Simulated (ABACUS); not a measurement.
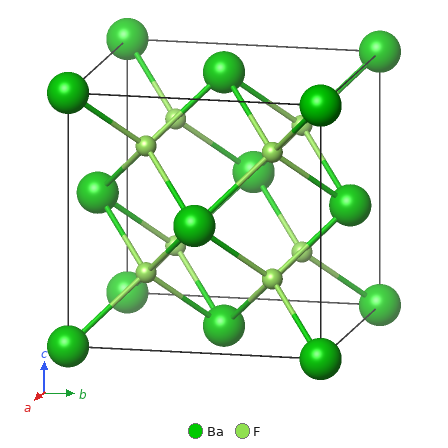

System: BaF₂, space group Fm-3m (No. 225). The picture shows the conventional cell.

Input file:
```
INPUT_PARAMETERS
suffix              BaF2
calculation         scf
basis_type          pw
pseudo_dir          ./
symmetry            1
dft_functional      scan
ecutwfc             97
pseudo_rcut         10
nspin               1
nbands              16
ks_solver           dav
smearing_method     fd
smearing_sigma      0.00367493
scf_thr             1e-08
scf_nmax            100
mixing_type         broyden
mixing_beta         0.7
cal_force           1
cal_stress          1
mixing_tau          1
kpar                4
```

Launched with:
```bash
OMP_NUM_THREADS=1 mpirun -np 4 abacus > log
```

Calculation (ABACUS 3.10.1): DFT in plane waves or numerical atomic orbitals with pseudopotentials, no spin polarisation; energies at scaled volumes of the given cell, shape and fractions fixed, counted from the fit's minimum, third-order Birch-Murnaghan fit. Level: SCAN.

```json
{"setting": "k mesh", "value": "5×5×5"}
{"setting": "occupations", "value": "Fermi–Dirac"}
{"setting": "smearing width", "value": "0.05 eV"}
{"setting": "potentials", "value": "SG15 ONCV 1.2 PBE"}
{"setting": "wave cutoff", "value": "1320 eV"}
{"setting": "density cutoff", "value": "5279 eV"}
{"setting": "program settings", "value": "basis pw"}
```

What does the calculation give for the energy and pressure against volume? The volume takes the values 18.67, 19.46, 20.26, 21.05 Å³/atom.

A third-order Birch–Murnaghan fit gives V0 = 19.55 Å³/atom, B0 = 59.1 GPa and B′ = 4.5. The energy is 7.98 meV/atom at volume 18.67 Å³/atom and 18.60 meV/atom at 21.05 Å³/atom; the lowest computed point is at volume 19.46 Å³/atom (0.07 meV/atom), and no other minimum shows among the points. The pressure falls from 3.01 GPa at volume 18.67 Å³/atom to −3.73 GPa at 21.05 Å³/atom, and changes sign near 19.55 Å³/atom.

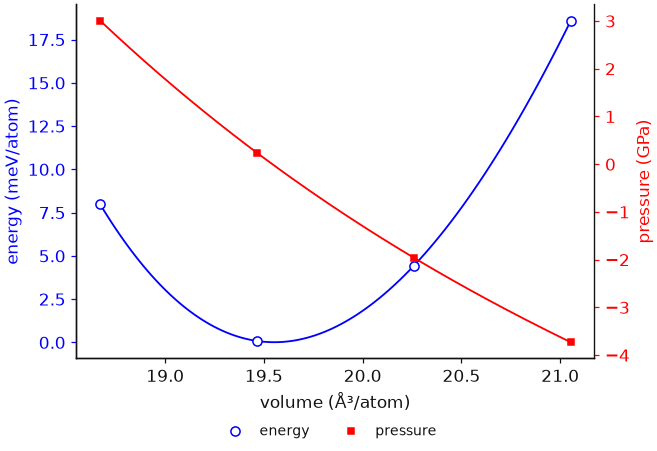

Timing: 5 timed runs behind this (SCAN equation of state; inputs of 3 atoms) needed 24 s to 1.7 min of wall time each (median 27 s), on 4 MPI ranks of Intel Xeon Platinum 8488C (Sapphire Rapids). The hosts were shared, so the times are rough.
